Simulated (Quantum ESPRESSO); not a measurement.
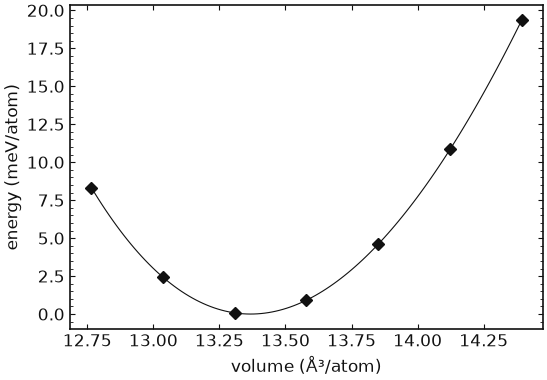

The figure shows the energy against volume for CaF₂, space group Fm-3m (No. 225).

Starting cell:
```xyz
3
Lattice="0.0000 2.7310 2.7310 2.7310 0.0000 2.7310 2.7310 2.7310 0.0000" Properties=species:S:1:pos:R:3 pbc="T T T"
Ca    0.0000    0.0000    0.0000
F     4.0965    4.0965    4.0965
F     1.3655    1.3655    1.3655
```

Calculation (Quantum ESPRESSO 7.5): plane-wave DFT, no spin polarisation; energies at scaled volumes of the given cell, shape and fractions fixed, counted from the fit's minimum, third-order Birch-Murnaghan fit. Level: r2SCAN.

k mesh 6×6×6; occupations Fermi–Dirac; smearing width 0.05 eV; potentials SG15 PBE 1.2; wave cutoff 1197 eV; density cutoff 4789 eV.

From this curve and the settings, what does the calculation give for the pressure at the same points?

The pressure falls from 4.58 GPa at volume 12.76 Å³/atom to −5.68 GPa at 14.39 Å³/atom, and changes sign near 13.36 Å³/atom.

| volume (Å³/atom) | pressure (GPa) |
| --- | --- |
| 12.76 | 4.58 |
| 13.04 | 2.36 |
| 13.31 | 0.37 |
| 13.58 | −1.41 |
| 13.85 | −2.99 |
| 14.12 | −4.41 |
| 14.39 | −5.68 |

Keep in mind: potentials made for another functional.

The r2SCAN equation of state behind this (3 atoms in its input) needed 37 min of wall time on 2 MPI ranks of Arm Neoverse V1. Command: `OMP_NUM_THREADS=1 mpirun -n 2 pw.x -nk 2 -in pw.in > pw.out`. The host was shared with other jobs, which can slow a run.
